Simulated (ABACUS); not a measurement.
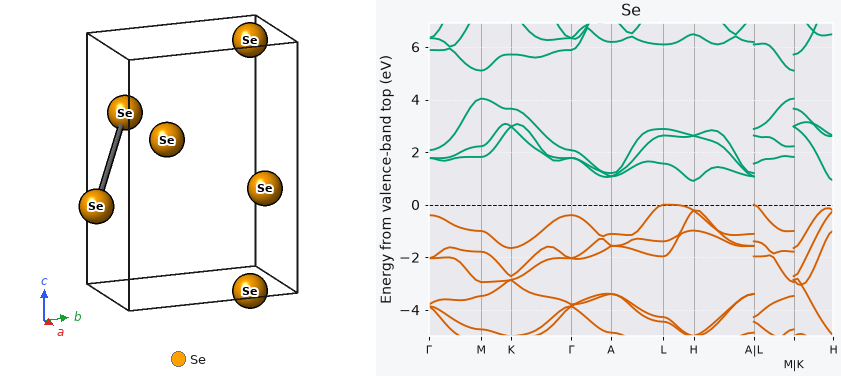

Band structure, beside the structure. Energies are counted from the top of the valence band.

The ABACUS input:

INPUT:
```
INPUT_PARAMETERS
suffix              Se
calculation         nscf
basis_type          pw
pseudo_dir          ./
symmetry            -1
dft_functional      pz
ecutwfc             87.0
pseudo_rcut         10
nspin               1
nbands              35
ks_solver           dav
smearing_method     fd
smearing_sigma      0.00367493
scf_thr             1e-08
scf_nmax            100
mixing_type         broyden
mixing_beta         0.7
init_chg            file
pw_diag_thr         1e-07
out_band            1
kpar                4
```

STRU:
```
ATOMIC_SPECIES
Se 78.9710 Se.upf

LATTICE_CONSTANT
1.8897261246

LATTICE_VECTORS
4.3662000000 0.0000000000 0.0000000000
-2.1831000000 3.7812401180 0.0000000000
0.0000000000 0.0000000000 4.9536000000

ATOMIC_POSITIONS
Direct

Se
0.0
3
0.7746000000 0.7746000000 0.0000000000 1 1 1
0.0000000000 0.2254000000 0.6666666667 1 1 1
0.2254000000 0.0000000000 0.3333333333 1 1 1
```

KPT:
```
K_POINTS
12
Line
0.00000000 0.00000000 0.00000000 10 // G
0.50000000 0.00000000 0.00000000 10 // M
0.33333333 0.33333333 0.00000000 10 // K
0.00000000 0.00000000 0.00000000 10 // G
0.00000000 0.00000000 0.50000000 10 // A
0.50000000 0.00000000 0.50000000 10 // L
0.33333333 0.33333333 0.50000000 10 // H
0.00000000 0.00000000 0.50000000 1 // A
0.50000000 0.00000000 0.50000000 10 // L
0.50000000 0.00000000 0.00000000 1 // M
0.33333333 0.33333333 0.00000000 10 // K
0.33333333 0.33333333 0.50000000 1 // H
```

System: Se, space group P3_121 (No. 152), 3 atoms in the cell.

Level of theory: LDA, PseudoDojo NC SR 0.4.1 LDA standard, no spin polarisation, no spin-orbit coupling, 1184 eV cutoff, Fermi-Dirac smearing of 0.05 eV; code ABACUS.

Is there a gap? Give its size, its kind and where the band edges lie.

Answer. A semiconductor. The gap along this path is 0.91 eV and indirect, from the valence-band top at L to the conduction-band bottom at H; the smallest direct gap is 1.09 eV, between L and H.

What are the direct gaps at M, L and K?

Answer. The direct gaps are 2.81 eV at M, 1.56 eV at L and 4.62 eV at K.

How many bands meet at the valence-band top?

Answer. The top valence level at L is a single band, not degenerate (spin aside).

The density is read from an earlier self-consistent run, whose mesh may be coarse. Spin-orbit coupling is left out, which matters for Se. LDA, GGA and most meta-GGA functionals understate gaps.

Cost: the ABACUS run behind this (3 atoms in its input, one SCF iteration) took 26 s (wall time) on 4 MPI ranks of AMD EPYC 7R43 (Zen 3). Command: `OMP_NUM_THREADS=1 mpirun -np 4 abacus > log`. The host was shared, so the time is rough.
